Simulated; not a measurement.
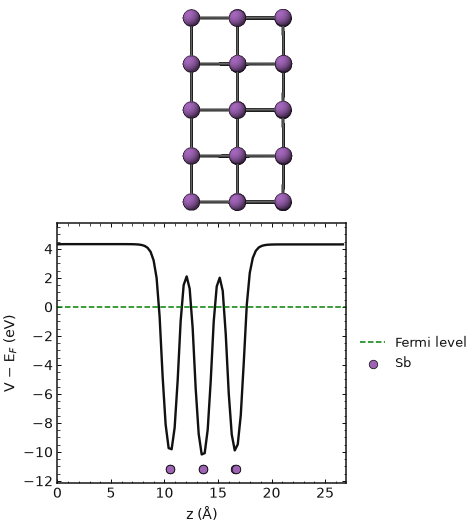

Plane-averaged electrostatic potential energy of an electron across the slab; circles at the bottom mark the heights of the atoms. The structure is drawn too.

The input:

```
crystal:
  lattice:
    - [6.122947838, 0.0, 0.0]
    - [0.0, 6.122947838, 0.0]
    - [0.0, 0.0, 26.950247838]
  atoms:
    - { symbol: Sb, position: [0.0, 0.0, 0.2968432813] }
    - { symbol: Sb, position: [0.0, 0.5, 0.2968432813] }
    - { symbol: Sb, position: [0.5, 0.0, 0.2968432813] }
    - { symbol: Sb, position: [0.5, 0.5, 0.2968432813] }
    - { symbol: Sb, position: [-0.0100638597, 0.0036876764, 0.4104599051] }
    - { symbol: Sb, position: [0.0098814344, 0.5051747288, 0.4110923764] }
    - { symbol: Sb, position: [0.5096257148, -0.002203787, 0.4105472126] }
    - { symbol: Sb, position: [0.4910704352, 0.4963582859, 0.4110355299] }
    - { symbol: Sb, position: [0.0119340167, 0.0052707126, 0.5232134509] }
    - { symbol: Sb, position: [-0.0106509475, 0.4966320937, 0.5242664107] }
    - { symbol: Sb, position: [0.4882814787, -0.0044461012, 0.523132971] }
    - { symbol: Sb, position: [0.5128256921, 0.5043899371, 0.5241595514] }
basis:
  ecutwfc: 420
kpoints:
  mp_grid: { grid: [3, 3, 1] }
hamiltonian:
  xc: pbe
  dispersion: d3bj
scf:
  occupations: { method: gaussian, width: 0.1 }
output:
  forces: true
  eigenvalues: true
  write_density: true
  volumetric_format: npy
efield:
  axis: 3
  dipole_correction: true
  ramp_width: 0.04
```

Command:
```bash
dft run input.yaml --threads 4 --pin off --max-ram 10240MiB --backend cpu --events-out ev --progress --plain --runs-dir out
```

> What is the work function?

The work function is 4.31 eV on the top face and 4.33 eV on the bottom face. The two vacuum levels nearly agree, so the slab has next to no dipole along its normal.

> How thick are slab and vacuum?

The outermost atoms are 6.1 Å apart, which leaves 20.8 Å of vacuum in a cell 27.0 Å high.

Run time: a run of the PBE+D3(BJ) single point behind this (12 atoms in its input) took 14 s of wall time on 4 threads of Arm Neoverse V2, with a peak memory of 2 GiB. The host was shared with other jobs. The program was a development build.
